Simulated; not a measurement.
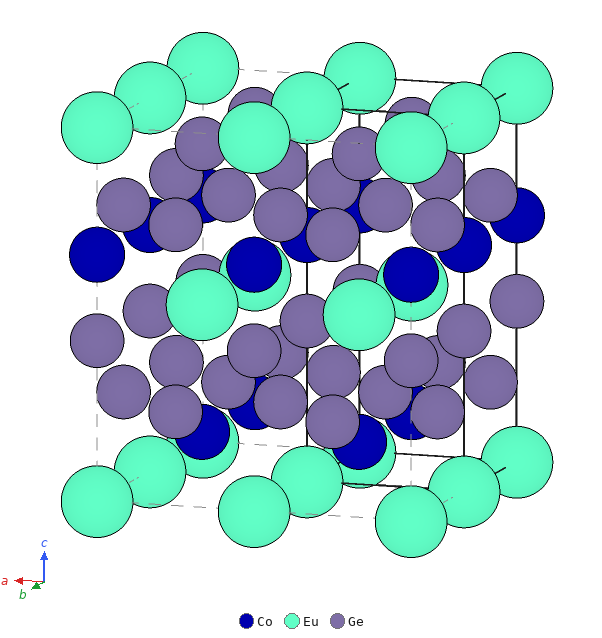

Shown here is a spheres-only view of the crystal, taken from a general direction. 2×2×1 cells are drawn; the solid outline is the conventional unit cell.

Characterise what is shown.

It has the composition EuCoGe₃. Space group I4mm (No. 107), lattice body-centred tetragonal. One cell contains 2 Eu, 2 Co, 6 Ge, 10 atoms in all.

Origin of the cell: a structure listed in the Materials Project. Earlier steps of the study, as a rule a relaxation of our own, may have changed the cell and positions, so they can lie some per cent off the listed ones. It was run through an electronic-structure code as a DFT input.

Cost: the PBE single point behind this (5 atoms in its input) took 9.6 s of wall time on 8 threads of AMD EPYC 7R43 (Zen 3), with a peak memory of 0.73 GiB. The host was shared with other jobs. The program was a development build.
